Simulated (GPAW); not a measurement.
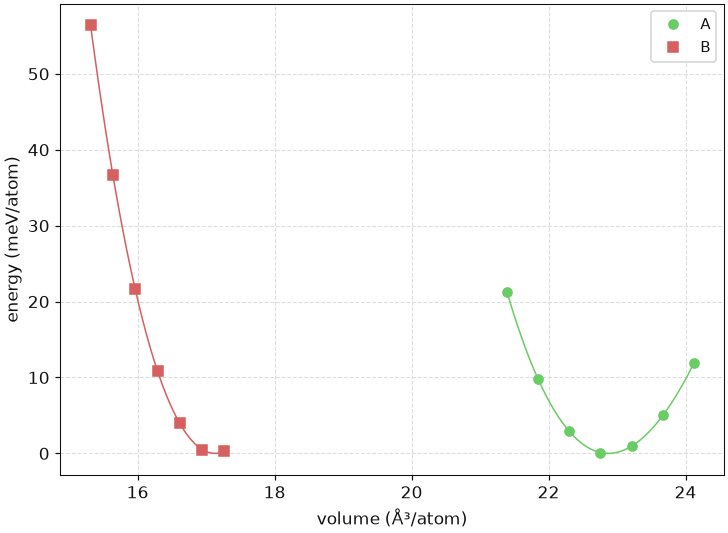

The figure compares two calculations of the energy against volume, each curve from its own zero. The first is for BeSe, space group F-43m (No. 216).

The cell holds 2 atoms.

Method: PAW DFT in plane waves, on a grid or in atomic orbitals, no spin polarisation; energies at scaled volumes of the given cell, shape and fractions fixed, counted from the fit's minimum, third-order Birch-Murnaghan fit (GPAW 26.7.0). Level: C09-vdW.

```tsv
setting	value
k mesh	7×7×7
occupations	Fermi–Dirac
smearing width	0.05 eV
potentials	GPAW PAW data sets (gpaw data 1.2.1)
wave cutoff	800 eV
program settings	basis pw
```

In the second, Be is replaced by Zn on all its sites, which gives ZnSe in the same structure. The second calculation uses wave cutoff 600 eV.

### Which of A and B is the second calculation, and what did the change do?

A. The equilibrium volume rises from 17.13 to 22.87 Å³/atom (+34 %) and the bulk modulus falls from 77.1 to 62.1 GPa (−19 %).

V0 and the bulk modulus come from third-order Birch–Murnaghan fits.

Cost: of two timed runs behind this (C09-vdW equation of state; inputs of 2 atoms), the shorter took 43 s of wall time and the longer 68 s, on one thread of Arm Neoverse V2. The hosts were shared with other jobs, which can slow a run.
